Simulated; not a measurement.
The coordinates of a crystal:

```xyz
15
Lattice="4.2070 0.0000 0.0000 -2.1035 3.6433 0.0000 0.0000 0.0000 29.6144" Properties=species:S:1:pos:R:3 pbc="T T T"
Ge    0.0000    2.4289    7.8327
Sb    0.0000    2.4289    1.9062
Te    2.1035    1.2144    9.8229
Te    2.1035    1.2144    3.7287
Te    0.0000    0.0000    6.3239
Ge    0.0000    0.0000   17.7042
Sb    0.0000    0.0000   11.7776
Te    0.0000    2.4289   19.6944
Te    0.0000    2.4289   13.6002
Te    2.1035    1.2144   16.1954
Ge    2.1035    1.2144   27.5756
Sb    2.1035    1.2144   21.6491
Te    0.0000    0.0000   29.5658
Te    0.0000    0.0000   23.4716
Te    0.0000    2.4289   26.0669
```

### Before looking at a picture, describe the arrangement of atoms.

Formula: GeSbTe$_{3}$. The structure has R3m (No. 160) symmetry and a rhombohedral (trigonal R) lattice. Cell content 3 Ge, 3 Sb, 9 Te; Z = 3. The neighbours of Ge are six Te in a distorted octahedral arrangement at 2.86 to 3.14 Å. Around each Sb lie six Te in an octahedral arrangement at 3.04 to 3.12 Å. Te takes three kinds of site: 3a with three Ge and three Sb in a distorted octahedral arrangement (3.14 Å to Ge, 3.12 Å to Sb); 3a with three Sb in a trigonal pyramidal arrangement at 3.04 Å; 3a with three Ge in a trigonal pyramidal arrangement at 2.86 Å. The contacts within bonding distance build GeSbTe3 layers parallel to (001).

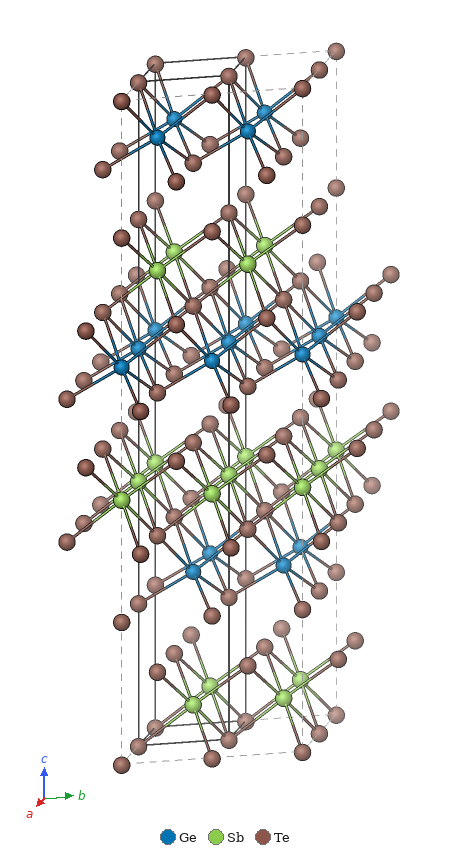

The crystal in a ball-and-stick representation, seen slightly off an axis. The conventional unit cell (solid box) is repeated to 2×2×1 cells. Some neighbours outside the box are added.

The cell started as a structure listed in the Materials Project. Earlier steps of the study, as a rule a relaxation of our own, may have changed the cell and positions, so they can lie some per cent off the listed ones. It went into a calculation with the program.

Timing: the LDA single point behind this (5 atoms in its input) took 12 s of wall time on 2 threads of Intel Xeon Platinum 8259CL (Skylake/Cascade Lake), with a peak memory of 0.54 GiB. The command was `dft run input.yaml --threads 2 --pin off --max-ram 5120MiB --backend cpu --events-out ev --progress --plain --runs-dir out`. The host was shared, and the program was a development build.
